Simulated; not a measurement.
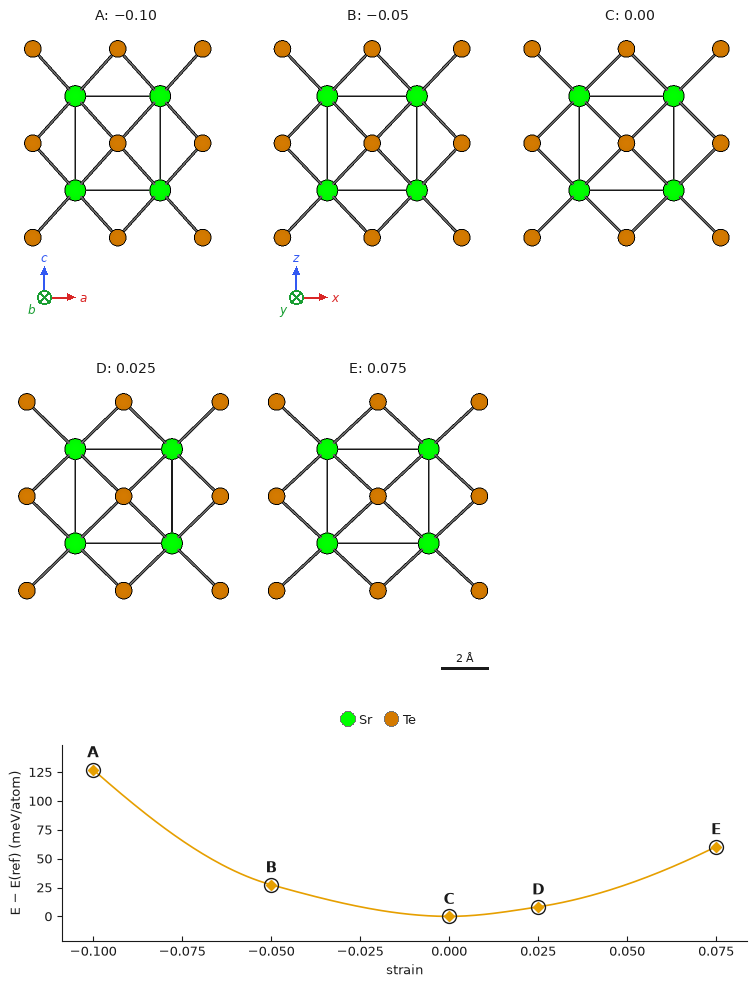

A crystal of SrTe (Pm-3m): the cell is strained along x alone, with the atoms kept at their fractional coordinates. x, y and z are the Cartesian axes of the input. The lettered frames are marked on the plot. The picture is a ball-and-stick view of the cell of the calculation, repeated 1 × 2 × 1 with one cell outlined, seen along the b axis.

All numbers below come from DFT r2SCAN, scalar-relativistic, plane waves, PAW. Settings: plane-wave cutoff 500 eV; k-point mesh 8 × 8 × 8; occupations gaussian; smearing width 0.05 eV; no spin polarisation. Energies (free energies at the smearing named) are counted from the cell as listed in its source, which wasn't relaxed.

What does the scan show?

Answer. Of the computed points the lowest is at the strain 0.00, 0.0 meV/atom. At the ends of the scan the energy is 127.1 meV/atom (−0.10) and 60.4 meV/atom (0.075). The distortion takes the space group from Pm-3m to P4/mmm. At the strain −0.10 the cell of the drawing goes a 4.088 → 3.679 Å.

Run times: 5 of the runs behind this (r2SCAN single point; inputs of 2 atoms) needed 7 to 16 s of wall time each (median 13 s), on one thread (processor not recorded). Launch command: `dft run input.yaml --threads 1 --pin off --max-ram 1228MiB --backend cpu --events-out ev --progress --plain --runs-dir out`. The program was a development build.
